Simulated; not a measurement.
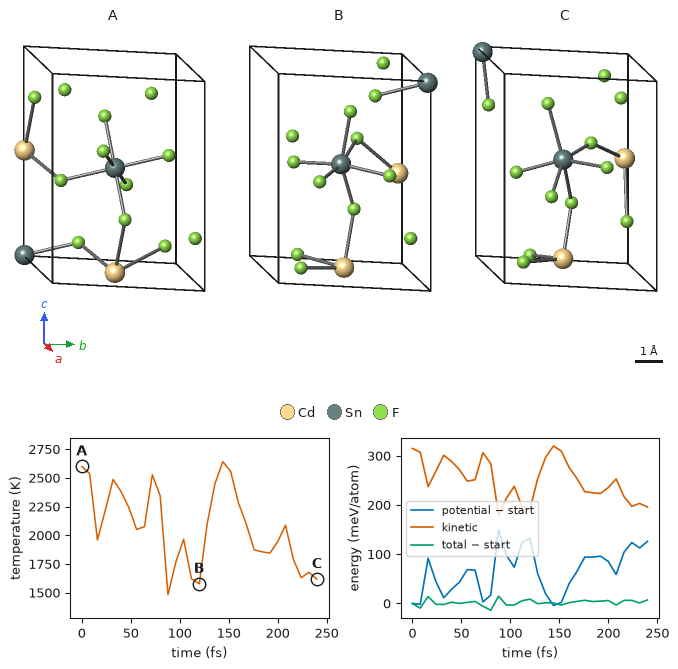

A Born-Oppenheimer molecular dynamics run of a 16-atom cell of CdSnF6 (set up in R-3), 240 fs long. Frames (A at 0 fs, B at 120 fs, C at 240 fs) and the history of the run. Style: ball-and-stick. Shown: the simulation cell, from a free direction. Atoms that leave the cell re-enter on the other side. Bonds to atoms that aren't drawn are left out.

Theory: DFT PBE+D3(BJ), scalar-relativistic, plane waves, PAW. Settings: plane-wave cutoff 420 eV; k-point mesh 2 × 2 × 2; Fermi-Dirac smearing 0.224 eV; volume 1.1 times that of the reference crystal; constant energy (NVE); velocities drawn for 2600 K; time step 8 fs.

> Describe the run.

The mean temperature in the second half is 2002 K (standard deviation 326 K). The potential energy in the second half lies on average 75.8 meV per atom above the first frame. The mean pressure there is 1.0 GPa. In the second half of the run the atoms are, in the root-mean-square, this far from where they began (common drift taken out): F 1.40 Å, Cd 0.49 Å, Sn 0.33 Å. Against the typical shortest distance between atoms in the first frame, about 2.1 Å these are large excursions, but over 240 fs one can't yet tell strong vibration from the start of diffusion. 4 of the 16 free atoms end more than three quarters of that spacing from the start. The total energy moves between −14 and 15 meV per atom from its start, in jumps that begin near 0 fs. That is too much for reliable dynamics. The time step of 8 fs is long for the fastest vibrations here (lightest element fluorine).

Run time: the PBE+D3(BJ) dynamics run behind this (16 atoms in its input) needed 70 s of wall time on 4 threads (processor not recorded). Launch command: `dft run input.yaml --threads 4 --pin off --max-ram 5120MiB --backend cpu --events-out ev --progress --plain --runs-dir out`. The program was a development build.
